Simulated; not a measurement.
**Mg$_{24}$O$_{25}$: single-point calculation (part 2 of 2)**

Mg$_{24}$O$_{25}$ (defect cell, 49 atoms in the cell); DFT PBE, scalar-relativistic, plane waves, PAW, spin-polarised; cutoff 420 eV, 2×2×2 k-mesh, Gaussian smearing of 0.05 eV, collinear spins. The structure derives from a Materials Project entry.

**What the program printed, continued**
```
  k-point 0 ↑: bands = ["-66.0834", "-66.0817", "-66.0647", "-66.0629", "-66.0139", "-66.0120", "-65.9065", "-65.9038", "-65.8824", "-65.8785", "-65.8743", "-65.8704", "-65.8687", "-65.8666", "-65.8660", "-65.8644", "-65.8629", "-65.8610", "-65.8526", "-65.8491", "-65.7837", "-65.7783", "-65.7200", "-65.7169", "-32.8644", "-32.8620", "-32.8537", "-32.8518", "-32.8448", "-32.8409", "-32.8364", "-32.8350", "-32.8284", "-32.8244", "-32.8200", "-32.8046", "-32.7844", "-32.7823", "-32.7785", "-32.7771",
      "-32.7654", "-32.7634", "-32.6846", "-32.6820", "-32.6757", "-32.6738", "-32.6728", "-32.6699", "-32.6654", "-32.6636", "-32.6583", "-32.6566", "-32.6536", "-32.6511", "-32.6502", "-32.6494", "-32.6480", "-32.6469", "-32.6456", "-32.6443", "-32.6419", "-32.6399", "-32.6390", "-32.6377", "-32.6358", "-32.6346", "-32.6302", "-32.6296", "-32.6291", "-32.6231", "-32.6224", "-32.6212", "-32.6198", "-32.6185", "-32.6160", "-32.6154", "-32.6115", "-32.6102", "-32.6041", "-32.6013",
      "-32.5997", "-32.5986", "-32.5917", "-32.5873", "-32.5607", "-32.5548", "-32.5458", "-32.5408", "-32.5398", "-32.5243", "-32.4929", "-32.4900", "-32.4787", "-32.4770", "-32.4757", "-32.4740", "-11.7487", "-10.5010", "-10.3532", "-10.1317", "-10.0136", "-9.9772", "-9.8417", "-9.7802", "-9.7691", "-9.7129", "-9.7048", "-9.6883", "-9.6687", "-9.6293", "-9.6279", "-9.6133", "-9.6035", "-9.5939", "-9.5788", "-9.5723", "-9.5217", "-9.3706", "-9.3159", "-9.2763",
      "-9.2105", "1.4994", "1.7982", "2.1868", "2.4573", "2.5125", "2.6483", "2.7072", "2.7173", "2.7510", "2.8626", "2.8695", "2.9198", "2.9509", "2.9609", "2.9631", "3.0214", "3.1319", "3.1368", "3.3480", "3.3773", "3.5913", "3.6534", "3.6674", "3.9351", "3.9487", "4.0720", "4.1126", "4.1361", "4.1518", "4.3357", "4.3504", "4.3750", "4.4538", "4.4836", "4.4875", "4.5507", "4.5846", "4.6130", "4.6453",
      "4.6760", "4.6792", "4.7138", "4.7564", "4.7642", "4.7765", "4.7819", "4.8089", "4.8245", "4.8409", "4.8984", "5.0537", "5.2214", "5.3075", "5.4042", "5.4331", "5.4519", "5.4764", "5.5152", "5.5322", "5.5352", "5.5477", "5.5726", "5.5811", "5.5880", "5.5903", "5.5974", "5.6270", "5.6503", "5.6674", "5.7311", "5.7985", "6.0006", "6.1618", "6.3137", "6.4037", "9.9787", "12.3101", "12.3238", "13.4290",
      "13.4814", "13.4840", "13.5385", "13.5617", "13.5729", "13.6529", "13.6643", "13.7637", "13.8012", "13.8259", "13.8738", "13.9492", "13.9817"]
  k-point 1 ↑: bands = ["-66.0834", "-66.0817", "-66.0647", "-66.0629", "-66.0139", "-66.0120", "-65.9065", "-65.9038", "-65.8824", "-65.8785", "-65.8743", "-65.8704", "-65.8687", "-65.8666", "-65.8660", "-65.8644", "-65.8629", "-65.8610", "-65.8526", "-65.8491", "-65.7837", "-65.7783", "-65.7200", "-65.7169", "-32.8644", "-32.8620", "-32.8537", "-32.8518", "-32.8448", "-32.8409", "-32.8364", "-32.8350", "-32.8284", "-32.8244", "-32.8200", "-32.8046", "-32.7844", "-32.7823", "-32.7785", "-32.7771",
      "-32.7654", "-32.7634", "-32.6845", "-32.6820", "-32.6757", "-32.6737", "-32.6726", "-32.6700", "-32.6654", "-32.6639", "-32.6583", "-32.6568", "-32.6536", "-32.6517", "-32.6501", "-32.6494", "-32.6483", "-32.6465", "-32.6455", "-32.6437", "-32.6420", "-32.6399", "-32.6390", "-32.6377", "-32.6357", "-32.6345", "-32.6302", "-32.6295", "-32.6291", "-32.6231", "-32.6225", "-32.6212", "-32.6197", "-32.6185", "-32.6160", "-32.6155", "-32.6115", "-32.6102", "-32.6042", "-32.6013",
      "-32.5996", "-32.5987", "-32.5917", "-32.5873", "-32.5607", "-32.5548", "-32.5458", "-32.5408", "-32.5398", "-32.5243", "-32.4929", "-32.4900", "-32.4787", "-32.4770", "-32.4757", "-32.4740", "-11.7477", "-10.5421", "-10.2964", "-10.1348", "-10.0415", "-9.8756", "-9.8709", "-9.8131", "-9.7701", "-9.7547", "-9.7171", "-9.6883", "-9.6826", "-9.6605", "-9.6433", "-9.6289", "-9.5998", "-9.5978", "-9.5531", "-9.4830", "-9.4655", "-9.4102", "-9.3653", "-9.2532",
      "-9.2101", "1.5078", "1.8140", "2.2100", "2.6115", "2.6366", "2.6404", "2.6514", "2.6985", "2.7175", "2.7593", "2.8313", "2.8529", "2.8746", "2.8922", "3.0243", "3.0381", "3.0533", "3.1028", "3.1735", "3.3168", "3.6098", "3.8941", "3.8962", "3.9184", "4.0029", "4.0220", "4.0744", "4.1905", "4.2120", "4.2341", "4.2572", "4.3657", "4.3964", "4.4971", "4.4982", "4.5208", "4.6054", "4.6387", "4.6495",
      "4.6827", "4.6945", "4.7575", "4.7636", "4.8244", "4.8733", "4.8752", "4.9175", "4.9431", "4.9436", "5.0150", "5.0500", "5.0889", "5.1402", "5.2647", "5.3739", "5.4163", "5.4233", "5.4255", "5.4777", "5.5091", "5.5331", "5.5554", "5.5832", "5.5860", "5.5908", "5.6122", "5.6126", "5.6177", "5.6298", "5.6694", "5.9882", "6.0925", "6.1706", "6.1909", "6.4032", "10.7102", "10.8723", "13.3314", "13.3393",
      "13.3792", "13.4260", "13.5383", "13.5576", "13.6489", "13.6577", "13.6939", "13.7065", "13.7942", "13.7972", "13.8875", "13.9848", "14.0223"]
  k-point 2 ↑: bands = ["-66.0834", "-66.0817", "-66.0647", "-66.0629", "-66.0139", "-66.0120", "-65.9065", "-65.9038", "-65.8824", "-65.8785", "-65.8743", "-65.8704", "-65.8684", "-65.8674", "-65.8658", "-65.8643", "-65.8629", "-65.8610", "-65.8526", "-65.8491", "-65.7837", "-65.7783", "-65.7200", "-65.7169", "-32.8646", "-32.8619", "-32.8537", "-32.8518", "-32.8446", "-32.8408", "-32.8366", "-32.8348", "-32.8287", "-32.8242", "-32.8200", "-32.8047", "-32.7845", "-32.7823", "-32.7785", "-32.7772",
      "-32.7654", "-32.7634", "-32.6844", "-32.6818", "-32.6759", "-32.6739", "-32.6723", "-32.6697", "-32.6656", "-32.6611", "-32.6588", "-32.6558", "-32.6549", "-32.6530", "-32.6523", "-32.6503", "-32.6483", "-32.6466", "-32.6449", "-32.6438", "-32.6406", "-32.6400", "-32.6389", "-32.6379", "-32.6349", "-32.6324", "-32.6319", "-32.6309", "-32.6271", "-32.6257", "-32.6219", "-32.6215", "-32.6197", "-32.6185", "-32.6163", "-32.6126", "-32.6122", "-32.6103", "-32.6058", "-32.6034",
      "-32.5978", "-32.5962", "-32.5920", "-32.5883", "-32.5607", "-32.5548", "-32.5457", "-32.5408", "-32.5398", "-32.5243", "-32.4929", "-32.4900", "-32.4787", "-32.4770", "-32.4757", "-32.4740", "-11.7236", "-10.3456", "-10.3039", "-10.2495", "-10.1162", "-10.0127", "-9.9531", "-9.8763", "-9.8654", "-9.8435", "-9.7965", "-9.7637", "-9.7105", "-9.5990", "-9.5392", "-9.5325", "-9.4901", "-9.4621", "-9.4351", "-9.4103", "-9.4054", "-9.3824", "-9.3608", "-9.3572",
      "-9.2614", "1.4359", "1.5897", "2.2090", "2.6115", "2.6631", "2.6665", "2.7158", "2.8034", "2.8733", "2.8940", "2.9481", "2.9905", "2.9959", "3.0124", "3.0356", "3.2025", "3.2471", "3.2858", "3.3196", "3.4211", "3.4815", "3.5206", "3.6659", "3.7452", "3.7858", "3.8110", "3.8872", "3.9646", "4.1155", "4.1218", "4.2101", "4.2442", "4.3875", "4.4148", "4.4814", "4.5016", "4.5501", "4.6135", "4.6451",
      "4.6635", "4.6820", "4.7064", "4.7294", "4.7405", "4.7896", "4.9474", "5.0012", "5.0331", "5.0723", "5.0912", "5.1493", "5.1667", "5.2481", "5.2969", "5.3367", "5.3615", "5.3891", "5.3898", "5.4271", "5.4295", "5.5192", "5.6202", "5.6523", "5.6881", "5.7156", "5.7565", "5.7660", "5.8009", "5.8293", "5.8630", "5.8903", "5.9080", "5.9104", "6.0343", "6.1830", "11.4739", "11.5895", "12.2591", "12.3526",
      "13.1821", "13.2046", "13.2366", "13.3018", "13.6438", "13.6883", "13.8227", "13.8359", "14.7931", "14.8355", "14.9010", "14.9296", "15.0326"]
  k-point 7 ↓: bands = ["-66.0853", "-66.0836", "-66.0664", "-66.0646", "-66.0156", "-66.0137", "-65.9068", "-65.9041", "-65.8823", "-65.8784", "-65.8744", "-65.8705", "-65.8687", "-65.8666", "-65.8662", "-65.8643", "-65.8630", "-65.8609", "-65.8502", "-65.8466", "-65.7825", "-65.7771", "-65.7191", "-65.7161", "-32.8663", "-32.8643", "-32.8552", "-32.8530", "-32.8459", "-32.8430", "-32.8420", "-32.8354", "-32.8302", "-32.8250", "-32.8223", "-32.8067", "-32.7859", "-32.7838", "-32.7803", "-32.7782",
      "-32.7681", "-32.7662", "-32.6852", "-32.6825", "-32.6751", "-32.6731", "-32.6722", "-32.6697", "-32.6681", "-32.6664", "-32.6569", "-32.6550", "-32.6539", "-32.6515", "-32.6491", "-32.6489", "-32.6468", "-32.6447", "-32.6435", "-32.6427", "-32.6420", "-32.6408", "-32.6393", "-32.6366", "-32.6349", "-32.6338", "-32.6306", "-32.6299", "-32.6281", "-32.6258", "-32.6233", "-32.6205", "-32.6176", "-32.6174", "-32.6157", "-32.6133", "-32.6125", "-32.6082", "-32.6030", "-32.6005",
      "-32.6001", "-32.5957", "-32.5908", "-32.5879", "-32.5572", "-32.5517", "-32.5451", "-32.5403", "-32.5393", "-32.5235", "-32.4905", "-32.4875", "-32.4783", "-32.4767", "-32.4752", "-32.4736", "-10.7037", "-10.2403", "-10.2120", "-10.1995", "-10.0146", "-9.9323", "-9.8734", "-9.8340", "-9.7595", "-9.7125", "-9.6974", "-9.6622", "-9.5732", "-9.5680", "-9.5326", "-9.5316", "-9.5041", "-9.5013", "-9.4358", "-9.4270", "-9.2768", "-9.2696", "-9.2298", "-9.2153",
      "-8.7447", "2.1027", "2.2896", "2.4578", "2.5221", "2.7159", "2.7451", "2.8115", "2.8344", "2.8708", "2.9537", "3.0035", "3.0519", "3.2169", "3.2406", "3.3267", "3.3392", "3.3929", "3.4441", "3.5166", "3.5380", "3.6007", "3.6798", "3.8018", "3.8508", "3.9044", "3.9057", "3.9143", "3.9619", "3.9877", "4.0028", "4.0071", "4.0330", "4.0384", "4.2528", "4.3314", "4.4079", "4.5747", "4.6042", "4.7125",
      "4.7609", "4.7685", "4.7841", "4.8117", "4.8135", "4.8714", "4.9126", "5.0124", "5.0458", "5.0610", "5.0896", "5.0980", "5.2038", "5.2351", "5.5234", "5.5399", "5.5706", "5.5938", "5.6124", "5.6226", "5.6339", "5.6508", "5.6616", "5.6853", "5.7306", "5.7373", "5.7901", "5.8297", "5.8525", "5.9509", "5.9811", "5.9834", "6.0113", "6.4921", "6.8654", "7.2090", "12.2319", "12.3239", "12.3464", "12.4179",
      "12.9858", "13.0075", "13.4291", "13.4865", "13.5835", "13.6937", "13.7193", "13.7205", "13.8919", "14.1525", "14.6363", "14.7021", "14.7773"]
--- Löwdin populations: 49 sites ---
  site symbol       q [e]    m [muB]
     0     Mg      8.4531    -0.0010
     1     Mg      8.4474    -0.0047
     2     Mg      8.4501    -0.0016
     3     Mg      8.4489    -0.0050
     4     Mg      8.4492    -0.0052
     5     Mg      8.4546    -0.0007
     6     Mg      8.4508    -0.0001
     7     Mg      8.4556    -0.0002
     8     Mg      8.4553    -0.0001
     9     Mg      8.4550    -0.0002
    10     Mg      8.4517    -0.0005
    11     Mg      8.4552    -0.0002
    12     Mg      8.4547    -0.0007
    13     Mg      8.4493    -0.0052
    14     Mg      8.4489    -0.0050
    15     Mg      8.4500    -0.0016
    16     Mg      8.4475    -0.0047
    17     Mg      8.4530    -0.0010
    18     Mg      8.4553    -0.0002
    19     Mg      8.4518    -0.0005
    20     Mg      8.4549    -0.0002
    21     Mg      8.4553    -0.0001
    22     Mg      8.4556    -0.0002
    23     Mg      8.4507    -0.0001
    24      O      7.4010     0.0004
    25      O      7.2794     0.2152
    26      O      7.3978     0.0000
    27      O      7.3068     0.1725
    28      O      7.3519     0.0941
    29      O      7.4016     0.0008
    30      O      7.3990     0.0020
    31      O      7.3928     0.0226
    32      O      7.4040     0.0021
    33      O      7.4036     0.0022
    34      O      7.4000     0.0016
    35      O      7.3969     0.0141
    36      O      7.4016     0.0008
    37      O      7.3518     0.0946
    38      O      7.3044     0.1761
    39      O      7.3978     0.0001
    40      O      7.2790     0.2157
    41      O      7.4010     0.0004
    42      O      7.3970     0.0141
    43      O      7.4001     0.0016
    44      O      7.4036     0.0022
    45      O      7.4039     0.0021
    46      O      7.3928     0.0227
    47      O      7.3991     0.0019
    48      O      6.7624     1.0059
  spilling = 0.008504 (of n_electrons = 390.000000)
--- Band densities, each state counted as filled ---
  window                                       electrons  max residual (eV)  cut levels
  e_range: [-0.69, -0.08]            1.875000 + 1.375000             1.2e-6           0
  e_range: [0.08, 0.69]              0.000000 + 2.000000             3.2e-6           0
```

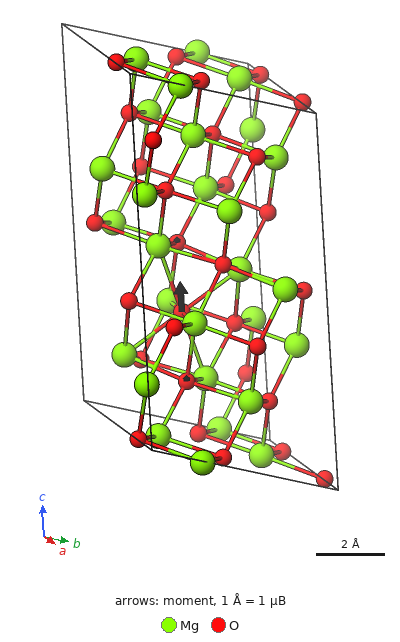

Magnetic moments of the sites as black arrows (ball-and-stick view of the cell of the calculation, seen slightly off an axis); small moments hardly show. The run is collinear, so the axis drawn is arbitrary. Site moments: O49 (0.94 μB); O26, O41 (0.19 μB); O39 (0.16 μB); O28 (0.15 μB); O29, O38 (0.08 μB). They are counted near the atoms and needn't add up to the moment of the cell. Atoms are counted from 1 in the order of the input.

Cost: a run of the calculation behind this (49 atoms in its input, 2 SCF iterations) took 56 s of wall time on 4 threads of Intel Xeon 6975P-C (Granite Rapids), with a peak memory of 3.2 GiB. Command: `dft run input.yaml --threads 4 --pin off --max-ram 10240MiB --backend cpu --events-out ev --progress --plain --runs-dir out`. The host was shared with other jobs. The program was a development build.
